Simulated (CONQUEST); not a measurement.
## A series of single points on ZnSe

System: ZnSe (F-43m, 4 atoms in the cell).
Method: Kohn-Sham DFT of a periodic cell, LDA, PseudoDojo NC LDA, no spin polarisation (CONQUEST 1.3).

The 7 runs differ only in the geometry, by an even scaling of the cell at fixed fractional positions. The structure derives from an entry of the Crystallography Open Database.

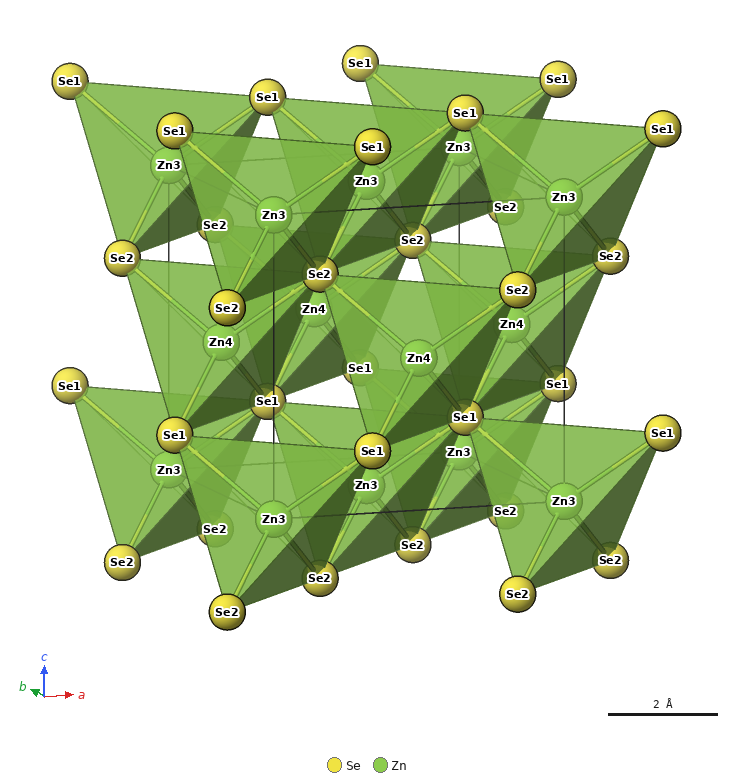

Figure 1. The structure of run 4 (polyhedral view of the cell 2 times as large as that of the calculation, set on its symmetry axes, seen slightly off an axis; polyhedra are completed across the faces of the cell; atoms are numbered from 1 in the order of the input).

## Input of run 4
```
IO.Title ZnSe
IO.Coordinates coords.dat
IO.FractionalAtomicCoords T
IO.Iprint 2
IO.Iprint_init 1
General.NumberOfSpecies 2
General.PseudopotentialType hamann
AtomMove.TypeOfRun static
AtomMove.FullStress T
Grid.PointsAlongX 40
Grid.PointsAlongY 40
Grid.PointsAlongZ 60
DM.SolutionMethod diagon
Diag.MPMesh T
Diag.GammaCentred T
Diag.MPMeshX 7
Diag.MPMeshY 7
Diag.MPMeshZ 5
Diag.kT 0.00183747
minE.SCTolerance 1e-6
SC.MaxIters 100
IO.AtomChargeOutput T
%block ChemicalSpeciesLabel
1 78.960 Se
2 65.390 Zn
%endblock
```

Command:
```bash
Conquest
```

Lattice vectors (Å) and fractional positions of run 4:
```
   4.007598    0.000000    0.000000
   0.000000    4.007598    0.000000
   0.000000    0.000000    5.667600
Se  0.000000  0.500000  0.250000
Se  0.500000  0.000000  0.750000
Zn  0.000000  0.000000  0.000000
Zn  0.500000  0.500000  0.500000
```

Run 6 has the same physical settings and fractional positions; its lattice vectors (Å) are:
```
   4.060336    0.000000    0.000000
   0.000000    4.060336    0.000000
   0.000000    0.000000    5.742182
```

## Results, with one run withheld

```csv
run,volume per atom (Å³),"free energy per atom, from the lowest run given (meV)",pressure (GPa),gap on the mesh (eV)
1,21.391,8.86,3.28,1.57
2,21.846,2.03,1.51,1.46
3,22.301,0.00,0.04,1.35
4,22.757,1.57,−1.18,1.25
5,23.212,6.39,−2.27,1.16
6,23.667,?,?,?
7,24.122,25.64,−4.31,0.99
```

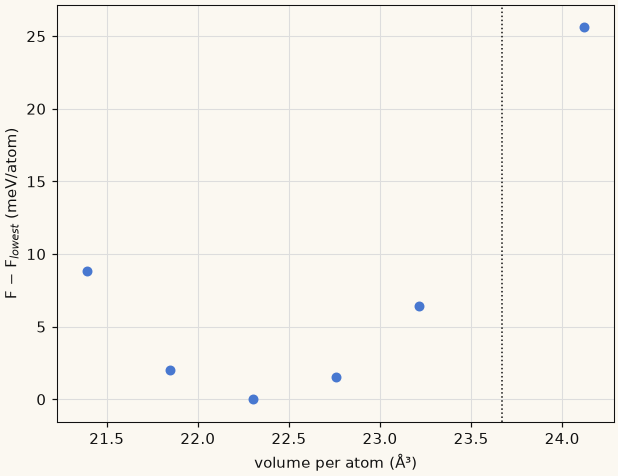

Figure 2. Free energy per atom of the runs given; the dotted line marks run 6.

What should run 6 give?

A cubic polynomial in V^(−2/3) (the Birch–Murnaghan form), fitted to the 6 runs given, misses them by at most 0.16 meV per atom. With x = V^(−2/3) − 0.12519 Å⁻², it reads F = 0.40377 − 1166.5 x + 6.5102e+05 x² + 8.463e+05 x³ (meV per atom). At run 6 it gives 14.67 meV per atom, and the run itself gives 14.62. The slope of the fit gives a pressure −dF/dV of −3.38 GPa there, and the run prints −3.40 GPa. The fit has its minimum at 22.336 Å³ per atom, where V d²F/dV² gives 66.2 GPa: the bulk modulus at this level, since symmetry fixes the shape and the positions. The gap on the mesh goes, without turning, from 1.57 eV in run 1 to 0.99 eV in run 7; run 6 has 1.07 eV. These are gaps of this functional on this mesh, which can miss the band edges; they aren't the measured gap.

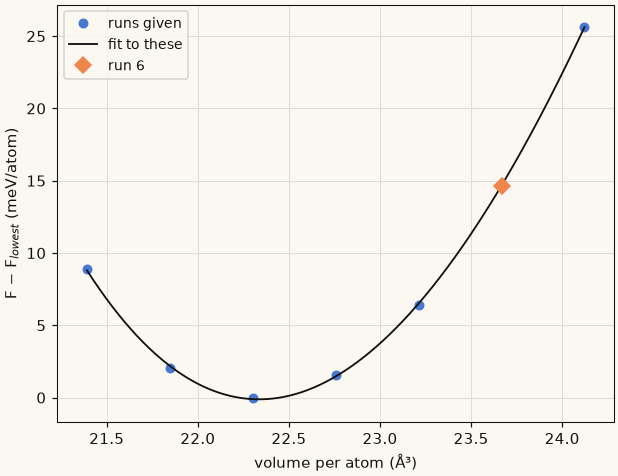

Figure 3. The fit and the withheld run.

## Some lines of the output (run 6)
```
[...]
      Using Fermi-Dirac smearing
          DFT Total Energy                 :      -660.206819990440181 Ha
          DFT Total Energy                 :      -660.239863570076750 Ha
          Free Energy (E-TS)               :      -660.241024248462509 Ha
          DFT Total Energy                 :      -660.240803211307366 Ha
          Free Energy (E-TS)               :      -660.240825322291357 Ha
          DFT Total Energy                 :      -660.240822996969769 Ha
          Free Energy (E-TS)               :      -660.240823975353578 Ha
          DFT Total Energy                 :      -660.240823770301631 Ha
          Free Energy (E-TS)               :      -660.240823818562376 Ha
          DFT Total Energy                 :      -660.240823790606669 Ha
      | Free Energy as E-TS      =      -660.240823818562376 Ha
      |* DFT total energy        =      -660.240823790606669 Ha
    force: Average pressure:     -3.40461775 GPa
```

Notes: With a small basis of atomic orbitals these values can differ much from converged plane-wave results.

Time and hardware: 7 timed runs behind this (LDA equation of state) needed 31 to 47 s of wall time each (median 41 s), on one thread of Intel Xeon Platinum 8488C (Sapphire Rapids). The hosts were shared with other jobs.
